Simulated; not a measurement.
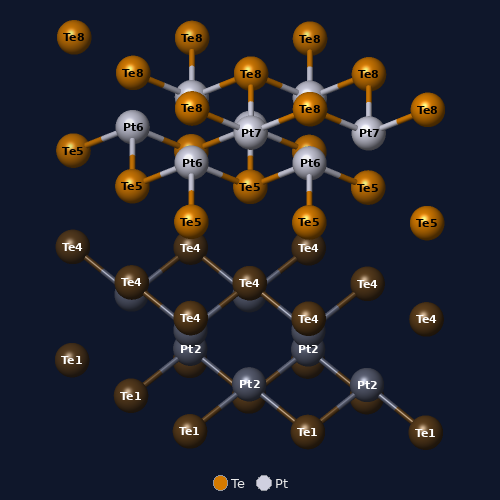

The system is a bilayer of two TePt sheets, the upper one turned by 180 degrees about the normal (8 atoms in the cell); the picture shows the structure at the first grid point; the lower layer is drawn fainter. The upper layer of a bilayer is slid over the lower one; relaxed at each slide: nothing; the origin of the map has Te5 above Te4; the distance between the facing planes is held at 3.43 Å. Places are given modulo a cell vector. The map is drawn in real space over the plane of the slide. The grid has 6 × 6 points; 7 points were computed and 29 follow by symmetry. All energies are given in mJ/m² relative to the lowest grid point. At a held distance the lowest stacking need not be the one that binds best once the distance relaxes. Method: DFT PBE+D3(BJ), scalar-relativistic, plane waves, PAW. Settings: cutoff 420 eV, k-mesh 9×9×1, gaussian smearing 0.1 eV, no spin polarisation.

Its coordinates:

```xyz
8
Lattice="3.9426 0.0000 0.0000 -1.9713 3.4144 0.0000 0.0000 0.0000 25.5723" Properties=species:S:1:pos:R:3 pbc="T T T"
Te    0.0000    0.0000    4.5000
Pt    1.9713    1.1381    5.7690
Pt    0.0000    2.2763    7.2672
Te    0.0000    0.0000    8.5362
Te    0.0000    0.0000   11.9662
Pt   -1.9713   -1.1381   13.2351
Pt    0.0000   -2.2763   14.7333
Te    0.0000    0.0000   16.0023
```

Range: slide of the upper layer along the first cell vector from 0.000 to 0.833; slide of the upper layer along the second cell vector from 0.000 to 0.833.

> What landscape does the calculation give?

The lowest grid point is at (2/6, 4/6) of the cell vectors; the map holds 2 wells of about this depth. The highest grid point, (0/6, 0/6) of the cell vectors, lies 62.8 mJ/m² above the lowest. Facing atoms of the upper layer at the lowest point: Te above Pt of a deeper plane, the Pt behind them above Pt; at the highest: Te above Te, the Pt behind them above Pt.

```csv
"second ↓, first →",0/6,1/6,2/6,3/6,4/6,5/6
5/6,44.3,19.6,1.9,1.9,19.6,44.3
4/6,11.1,1.9,0.0,1.9,11.1,19.6
3/6,0.5,1.9,1.9,0.5,1.9,1.9
2/6,11.1,19.6,11.1,1.9,0.0,1.9
1/6,44.3,44.3,19.6,1.9,1.9,19.6
0/6,62.8,44.3,11.1,0.5,11.1,44.3
```

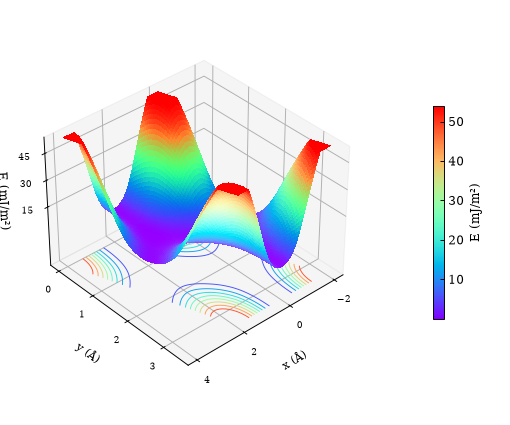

In the figure: a relief with its contours projected below, the highest walls cut off. Between grid points the surface is interpolated.

Each point was launched as `dft run input.yaml --threads 4 --pin off --max-ram 12288MiB --backend cpu --events-out ev --progress --plain --runs-dir out`. Time for the 7 points that were run: 2.4 min on 4 threads of AMD EPYC 7R43 64-Core Processor (Zen 3), on a shared host.

PAW datasets: the set soft_1.
